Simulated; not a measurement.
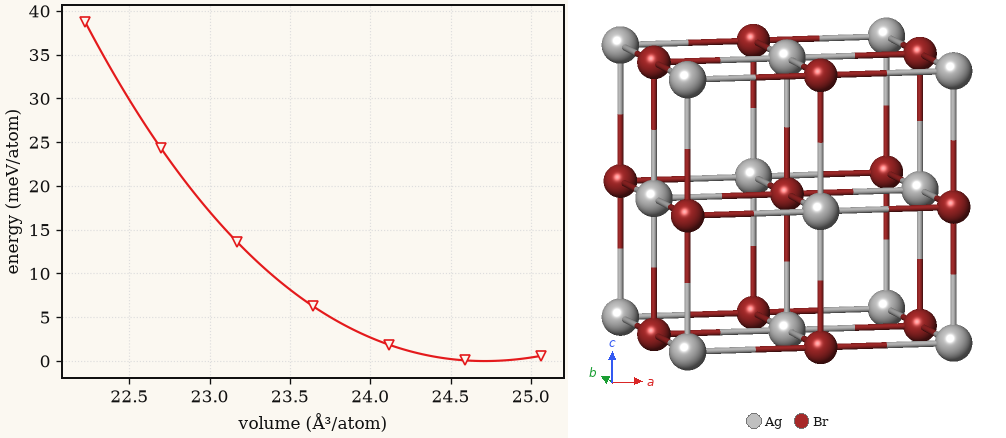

The plot gives the computed energy against volume for AgBr, space group Fm-3m (No. 225). The conventional cell is drawn beside the plot.

The given structure:
```yaml
crystal:
  lattice:
    - [0.00000, 2.87015, 2.87015]
    - [2.87015, 0.00000, 2.87015]
    - [2.87015, 2.87015, 0.00000]
  atoms:
    - { symbol: Ag, position: [0.00000, 0.00000, 0.00000] }
    - { symbol: Br, position: [0.50000, 0.50000, 0.50000] }
```

Method: plane-wave DFT, no spin polarisation; energies at scaled volumes of the given cell, shape and fractions fixed, counted from the fit's minimum, third-order Birch-Murnaghan fit. Level: PBE0.

k mesh 6×6×6; occupations Fermi–Dirac; smearing width 0.05 eV; potentials built-in PAW; wave cutoff 420 eV; density cutoff 1680 eV.

This calculation gives: equilibrium volume 24.71 Å³/atom and bulk modulus 39.5 GPa.

Now Br is replaced by I on all its sites, which gives AgI in the same structure. The second calculation uses k mesh 4×4×4. Predict the effect.

The equilibrium volume rises from 24.71 to 29.31 Å³/atom (+19 %) and the bulk modulus falls from 39.5 to 34.7 GPa (−12 %).

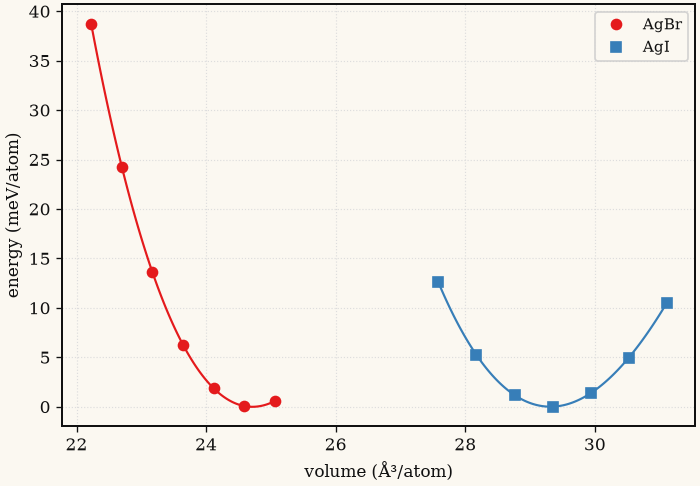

The two results together.

For AgI, limits of the calculation: coarse k mesh.

V0 and the bulk modulus come from third-order Birch–Murnaghan fits.

Timing: of two timed runs behind this (PBE0 equation of state; inputs of 2 atoms), the shorter needed 77 s of wall time and the longer 95 s, on 2 threads of AMD EPYC 7R13 (Zen 3). The hosts were shared, so the times are rough. The program was a development build.
